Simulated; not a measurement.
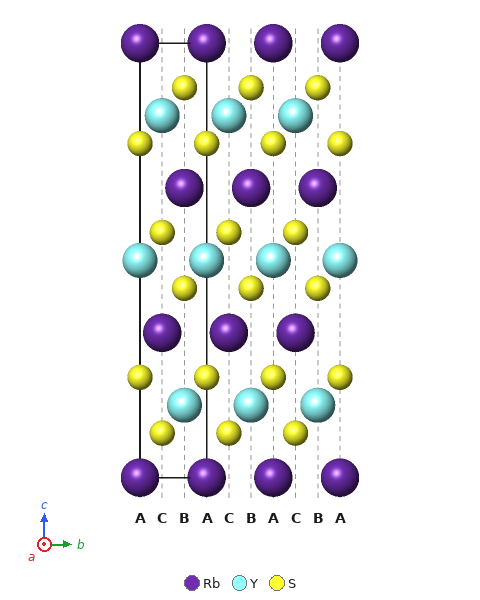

Projection along an edge of the hexagonal mesh, stacking direction c upwards. The dashed lines mark the three columns A (0, 0), B (1/3, 2/3) and C (2/3, 1/3). The sequence starts with the first layer at or above the cell's origin.

RbYS₂. Coordinates: a calculation's input that goes back to an entry of the Crystallography Open Database (an earlier step may have relaxed or displaced it).

List the layers of one repeat.

Rb(A) – S(C) – Y(B) – S(A) – Rb(C) – S(B) – Y(A) – S(C) – Rb(B) – S(A) – Y(C) – S(B) (twelve layers in 22.83 Å).

How are the S layers alone stacked?

S layers alone: CABCAB, the cubic type.

Which positions between or in the S layers do the other atoms fill?

Y: three octahedral sites; Rb: three octahedral sites in each hexagonal cell.

What short polytype symbol fits?

Polytype symbol O3, Delmas's symbol (site of Rb and number of slabs in the repeat).

Heights of the layers:

```json
{"layer": "1", "atoms (column)": "Rb(A)", "height (Å)": "0.00", "to next (Å)": "2.34"}
{"layer": "2", "atoms (column)": "S(C)", "height (Å)": "2.34", "to next (Å)": "1.47"}
{"layer": "3", "atoms (column)": "Y(B)", "height (Å)": "3.80", "to next (Å)": "1.47"}
{"layer": "4", "atoms (column)": "S(A)", "height (Å)": "5.27", "to next (Å)": "2.34"}
{"layer": "5", "atoms (column)": "Rb(C)", "height (Å)": "7.61", "to next (Å)": "2.34"}
{"layer": "6", "atoms (column)": "S(B)", "height (Å)": "9.95", "to next (Å)": "1.47"}
{"layer": "7", "atoms (column)": "Y(A)", "height (Å)": "11.41", "to next (Å)": "1.47"}
{"layer": "8", "atoms (column)": "S(C)", "height (Å)": "12.88", "to next (Å)": "2.34"}
{"layer": "9", "atoms (column)": "Rb(B)", "height (Å)": "15.22", "to next (Å)": "2.34"}
{"layer": "10", "atoms (column)": "S(A)", "height (Å)": "17.56", "to next (Å)": "1.47"}
{"layer": "11", "atoms (column)": "Y(C)", "height (Å)": "19.02", "to next (Å)": "1.47"}
{"layer": "12", "atoms (column)": "S(B)", "height (Å)": "20.49", "to next (Å)": "2.34"}
```

The PBE single point behind this (16 atoms in its input) needed 3.5 s on 4 threads of Arm Neoverse V1. Command: `dft run input.yaml --threads 4 --pin off --max-ram 5120MiB --backend cpu --events-out ev --progress --plain --runs-dir out`. The host was shared, so the time is rough. The program was a development build.
